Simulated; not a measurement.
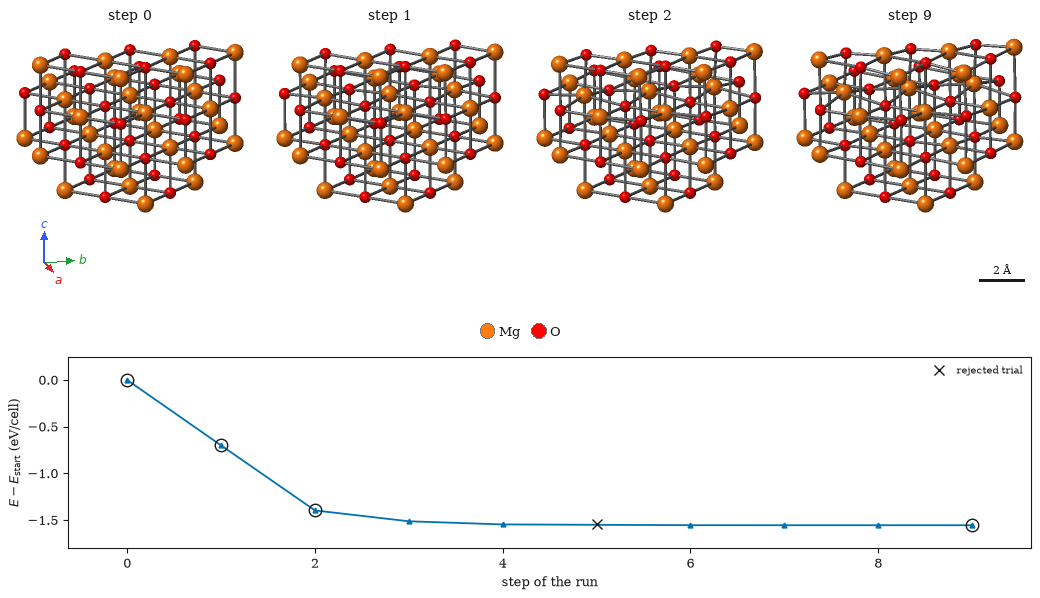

Frames of a constrained relaxation of a slab of composition MgO (cut from the Fm-3m phase), marked on the history of the run. Style: ball-and-stick. Shown: the atoms within 5.8 Å of the atom that moves most (axes of the 1 × 2 repeat of the cell, outlined in the plane, without the vacuum (origin shifted)), slightly off an axis.

Case: stripe of 2 of 4 rows, two steps. 8 atoms are held fixed.

Computed with DFT PBE, scalar-relativistic, plane waves, PAW. (plane-wave cutoff 420 eV; k-point mesh 2 × 8 × 1; occupations gaussian; smearing width 0.05 eV; no spin polarisation; dipole correction; atoms relaxed in a fixed cell; force threshold 0.02 eV/Å; at most 45 steps)

> What happens along the run?

Over 8 accepted moves (9 points after the start) the energy falls by 1.554 eV per cell of the calculation. Largest force component: 1.9 eV/Å at the start, 0.012 eV/Å at the end. The line search rejected the trial step at point 5 of the run, counted from 0. The largest moves, 0.35 Å, are those of Mg atoms. By element the largest moves are Mg 0.35 Å, O 0.24 Å. The cell doesn't change. Some distances before and after: Mg–O 2.127 → 2.455 Å, Mg–O 2.127 → 1.865 Å, Mg–O 2.127 → 2.361 Å, Mg–O 2.127 → 2.340 Å. Bond angles that change, for instance: O–Mg–O 90.0° → 107.5°, Mg–O–Mg 90.0° → 107.5°, O–Mg–O 180.0° → 162.6°. From step 0 to 1: a Mg atom moves most (0.17 Å), energy −0.700 eV per cell of the calculation. From step 1 to 2: a Mg atom moves most (0.19 Å), energy −0.696 eV per cell of the calculation. From step 2 to 9: a Mg atom moves most (0.20 Å), energy −0.158 eV per cell of the calculation.

A run of the PBE relaxation behind this (28 atoms in its input) needed 3.9 min (wall time) on 4 threads of Intel Xeon Platinum 8488C (Sapphire Rapids), with a peak memory of 2.2 GiB. The command was `dft run input.yaml --threads 4 --pin off --max-ram 12288MiB --backend cpu --events-out ev --progress --plain --runs-dir out`. The host was shared, so the time is rough. The program was a development build.
